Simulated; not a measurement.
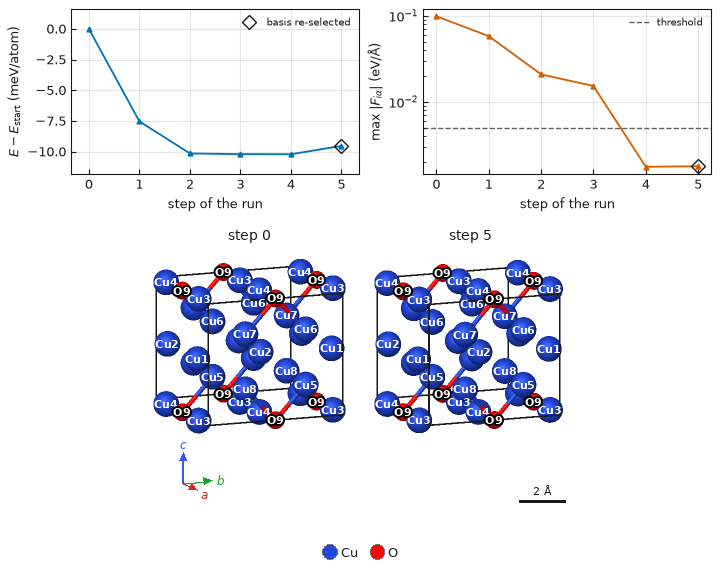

First and last geometry of a relaxation of solid Cu₈O (set up in Cmmm), with the history of the run. Style: ball-and-stick. Shown: the conventional cell (2 times the calculation's cell), slightly off an axis. Lengths and directions refer to the drawn axes.

Level of theory: DFT PBEsol, scalar-relativistic, plane waves, PAW.

The input:
```yaml
crystal:
  lattice:
    - [3.087784, -3.15959, 0.0]
    - [3.087784, 3.15959, 0.0]
    - [0.0, 0.0, 5.436576]
  atoms:
    - { symbol: Cu, position: [0.78791, 0.78791, 0.5] }
    - { symbol: Cu, position: [0.21209, 0.21209, 0.5] }
    - { symbol: Cu, position: [0.811801, 0.811801, 0.0] }
    - { symbol: Cu, position: [0.188199, 0.188199, 0.0] }
    - { symbol: Cu, position: [0.275838, 0.724162, 0.272837] }
    - { symbol: Cu, position: [0.275838, 0.724162, 0.727163] }
    - { symbol: Cu, position: [0.724162, 0.275838, 0.727163] }
    - { symbol: Cu, position: [0.724162, 0.275838, 0.272837] }
    - { symbol: O, position: [0.5, 0.5, 0.0] }
basis:
  ecutwfc: 420
kpoints:
  mp_grid: { grid: [8, 8, 8] }
hamiltonian:
  xc: pbesol
scf:
  occupations: { method: gaussian, width: 0.1 }
output:
  forces: true
  stress: true
  eigenvalues: true
relax:
  adjacent_minimum: "off"
  f_tol: 0.005
  max_steps: 80
  cell: { stress_tol: 0.05 }
```

Command:
```bash
dft run input.yaml --threads 2 --pin off --max-ram 5120MiB --backend cpu --events-out ev --progress --plain --runs-dir out
```

Did the run converge, and what did it change?

It converged. The largest moves relative to the cell, 0.008 Å, are those of Cu5, Cu6, Cu7 and Cu8. Cu5 goes along [0 −2 1]. O stays in place. Cell: a 6.176 → 6.122 Å (−0.9 %), b 6.319 → 6.156 Å (−2.6 %), c 5.437 → 5.400 Å (−0.7 %). Volume −4.1 %. Some distances before and after: Cu1–Cu5 2.506 → 2.465 Å, Cu1–Cu5 (another image) 2.587 → 2.551 Å, Cu5–O9 2.051 → 2.016 Å, Cu1–Cu2 2.620 → 2.585 Å. The space group stays Cmmm (No. 65). The energy falls by 9.5 meV per atom in 4 accepted moves (5 points after the start). The largest force component goes from 0.099 to 0.0018 eV/Å. Pressure: −5.85 GPa at the start and −0.03 GPa at the end. At 1 point the geometry stayed and the basis and grid were re-selected for the new cell (energy shift of 0.7 meV per atom at most each time).

Limits of the set-up: without a dispersion correction the spacing of layers or molecules that only dispersion holds together is unreliable.

The PBEsol cell relaxation behind this (9 atoms in its input) needed 4.4 min on 2 threads of Arm Neoverse V2, with a peak memory of 0.97 GiB. The host was shared, so the time is rough. The program was a development build.
